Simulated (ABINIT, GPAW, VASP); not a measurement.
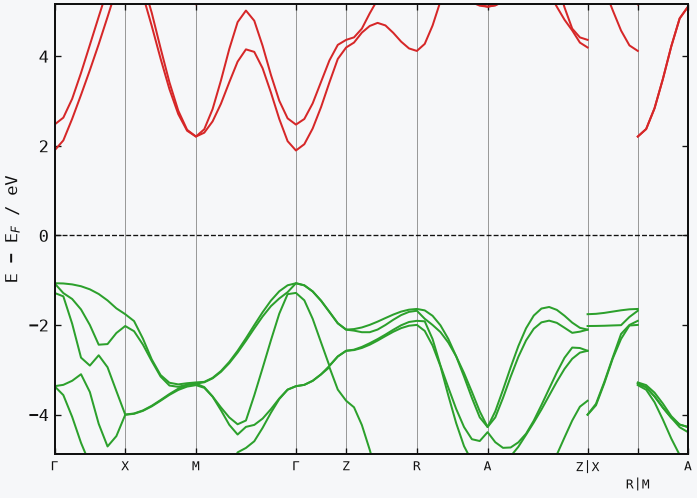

Band structure. Energies are counted from the Fermi level.

### Which system does the plot belong to?
A. rocksalt AgBr, space group Fm-3m (No. 225), 2 atoms in the primitive cell (cubic a = 5.740 Å); PBEsol
B. rocksalt LiF, space group Fm-3m, 2 atoms in the primitive cell (cubic a = 4.028 Å); r2SCAN
C. AlGaN$_{2}$, space group P-4m2 (No. 115), 4 atoms in the cell (a = 3.141 Å, c = 4.424 Å (tetragonal axes)); LDA

C. The material is gapped. The gap along this path is 2.96 eV and direct: both edges lie at Γ. Two bands meet at the valence-band top at Γ: it is doubly degenerate (spin aside). The direct gaps are 2.96 eV at Γ, 5.49 eV at M and 6.30 eV at Z. A primitive tetragonal lattice: the path Γ–X–M–Γ–Z–R–A–Z|X–R|M–A runs through the special points of its Brillouin zone.

Level of theory: LDA, the program's PAW data sets (release 1.2.1) made for this functional, no spin polarisation, no spin-orbit coupling, 7×7×5 k mesh, 800 eV cutoff, Fermi-Dirac smearing of 0.05 eV; code GPAW 26.7.0.

LDA, GGA and most meta-GGA functionals understate gaps. The cell comes from a database of computed structures, and whether it is the stable form of this composition wasn't checked. The potentials hold the d shell of Ga in the core, which widens gaps.

Wall-clock: LDA band structure in GPAW (4 atoms), 32 s on one thread of Intel Xeon 6975P-C (Granite Rapids). The hosts were shared with other jobs.
